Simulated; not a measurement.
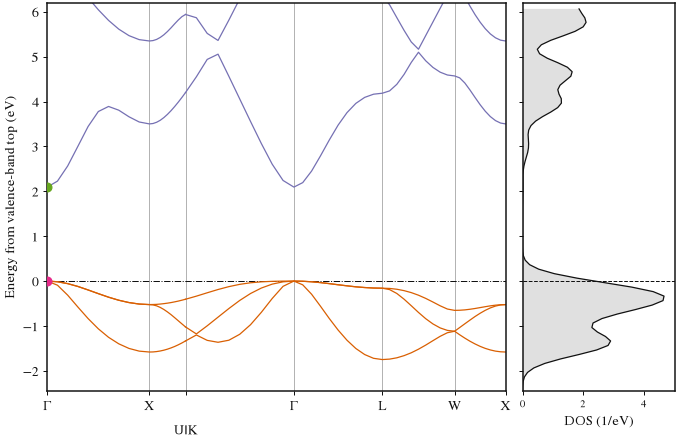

Band structure and density of states of antifluorite-type Na2Se, space group Fm-3m, 3 atoms in the primitive cell, relaxed with r2SCAN (cubic a = 6.782 Å). Method: PBE, built-in PAW set, no spin polarisation, no spin-orbit coupling, 6×6×6 k mesh, 420 eV cutoff. Energies are counted from the top of the valence band. The DOS curve is built from the levels of the k mesh with Gaussians 0.55 eV wide, which also blur the band edges; ripples of that width can come from the mesh.

A semiconductor. The gap along this path is 2.09 eV and direct: both edges lie at Γ. Three bands meet at the valence-band top at Γ: it is triply degenerate (spin aside). The top valence band spans 0.7 eV and the lowest conduction band 3.0 eV. The direct gaps are 4.34 eV at L, 2.09 eV at Γ and 4.03 eV at X.

Spin-orbit coupling is left out, which matters for Se. LDA, GGA and most meta-GGA functionals understate gaps.

Time and hardware: the PBE band structure behind this (3 atoms in its input) needed 3.8 s (wall time) on 2 threads (processor not recorded). Command: `dft run input.yaml --threads 2 --pin off --max-ram 2211MiB --backend cpu --events-out ev --progress --plain --runs-dir out`. The program was a development build.
